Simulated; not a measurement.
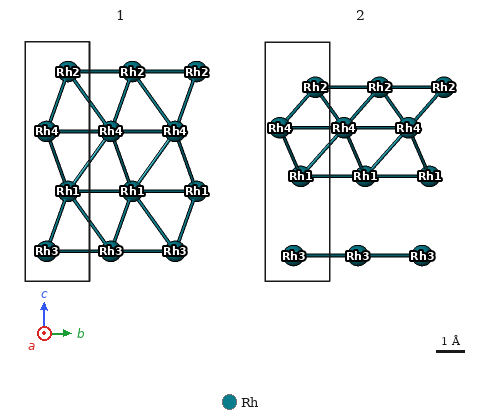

Two geometries of solid Rh (set up in P1), drawn at one scale. One is the start of a relaxation, the other its converged end. The picture is a ball-and-stick view of the cell of the calculation, reduced to other axes, repeated 1 × 3 × 1 with one cell outlined, seen along the a axis. Lengths and directions refer to the drawn axes.

Theory: DFT LDA, scalar-relativistic, plane waves, PAW. Settings: plane-wave cutoff 420 eV; k-point mesh 12 × 12 × 4; occupations gaussian; smearing width 0.15 eV; no spin polarisation; cell and atoms relaxed; force threshold 0.01 eV/Å; at most 80 steps.

**Which of the two is the end point?**

Structure 1 is the relaxed one. Case: a zone-boundary wave of random shape, sigma 0.4 Å; relaxed back. Over 8 accepted moves (9 points after the start) the energy falls by 2358 meV per atom. The largest force component goes from 25 to 0.00049 eV/Å. The pressure goes from 90.26 to −0.06 GPa. The SCF was repeated once at an unchanged geometry on a basis and grid sized afresh for the cell, which shifted the energy by less than 0.05 meV per atom at most. The largest moves relative to the cell, 0.73 Å, are those of Rh1 and Rh2. Rh1 goes along [3 2 −1]. Cell: a 2.670 → 2.668 Å (−0.1 %), b 2.670 → 2.667 Å (−0.1 %), c 8.598 → 8.619 Å (+0.2 %). Volume +0.1 %. Near-neighbour distances that change, for instance: Rh2–Rh4 2.801 → 3.759 Å, Rh1–Rh3 3.542 → 2.648 Å, Rh2–Rh4 (another image) 1.857 → 2.648 Å, Rh1–Rh3 (another image) 3.402 → 2.648 Å. New near contacts form: Rh1–Rh3 (3.40 → 2.65 Å), Rh1–Rh3 (3.54 → 2.65 Å). The space group (tolerance 0.01 Å) goes from P1 (No. 1) to P6_3/mmc (No. 194).

Cost: the LDA cell relaxation behind this (4 atoms in its input) needed 3.1 min of wall time on one thread of AMD EPYC 9R45 (Zen 5), with a peak memory of 0.75 GiB. The command was `dft run input.yaml --threads 1 --pin off --max-ram 2560MiB --backend cpu --events-out ev --progress --plain --runs-dir out`. The host was shared, and the program was a development build.
